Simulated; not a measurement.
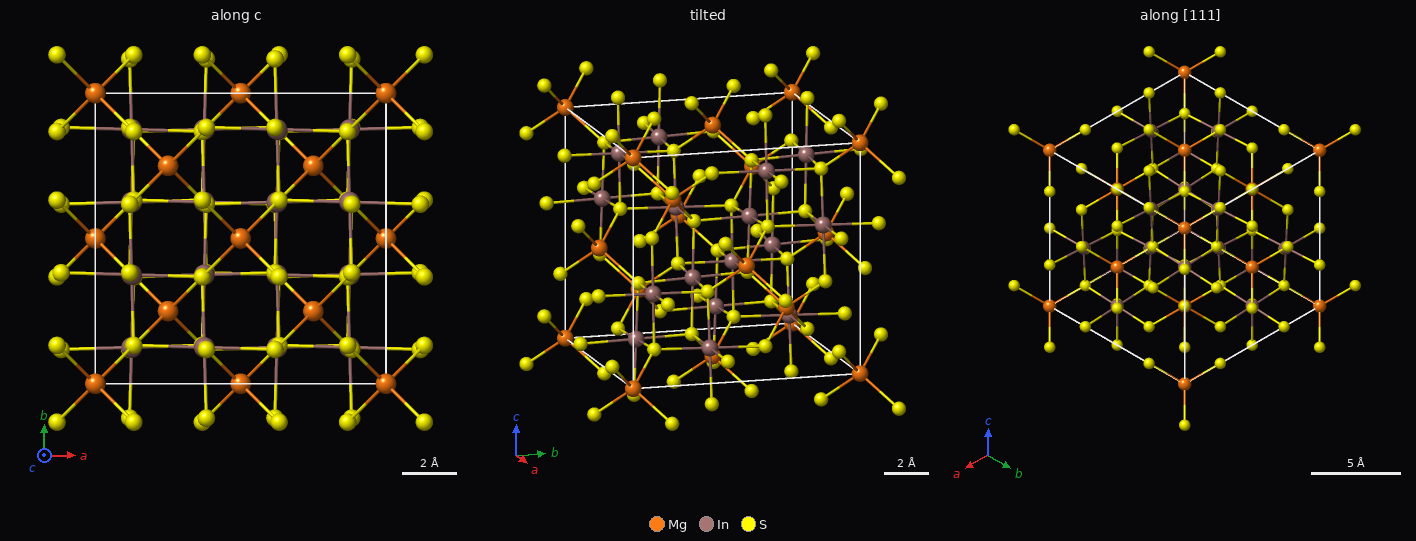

The crystal in a ball-and-stick representation, seen along the c axis, slightly off an axis and along [111]. The parallelepiped is the conventional unit cell. Some neighbours outside the box are added.

Sticks join In–S up to 3.21 Å, Mg–S up to 3.11 Å (cut-off distances).

The composition is MgIn2S4.

**Give the prototype.**

Spinel.

**Describe the environment of the In atoms.**

Six S in an octahedral arrangement at about 2.6 Å.

**Describe the bonded network.**

The bonds build a three-dimensional framework.

Starting structure: a structure listed in the Materials Project. Earlier steps of the study may have refined or changed the cell and positions. The program was used for an electronic-structure calculation on it.
